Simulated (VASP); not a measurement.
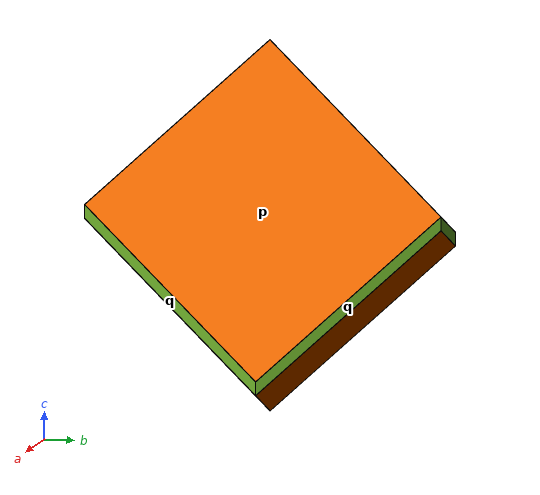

BFDH (Bravais–Friedel–Donnay–Harker) growth shape, computed from the cell and space group alone: each face lies at a distance from the centre proportional to 1/d(hkl), with d taken for the first order that the space group does not extinguish. It ignores bonding, solvent and kinetics. Faces of one form share a colour. Cell of Te: space group R-3m (No. 166), a = 4.544 Å, b = 4.544 Å, c = 5.269 Å, α = 90.00°, β = 90.00°, γ = 120.00°. Origin: the geometry relaxed with VASP Kohn-Sham DFT of a periodic cell, AM05, VASP PAW PBE potentials, recommended (VASP 6.6.1). Forms under 0.4 % of the area are left out.

Which form is which colour?

orange (p): {101} (d = 3.15 Å, 95 % of the area); green (q): {110} (d = 2.27 Å, 5 % of the area).

Cost: the AM05 cell relaxation behind this took 91 s on one MPI rank of Intel Xeon Platinum 8488C (Sapphire Rapids). Launch command: `mpirun -np 1 vasp_std > vasp.out`. The host was shared with other jobs.
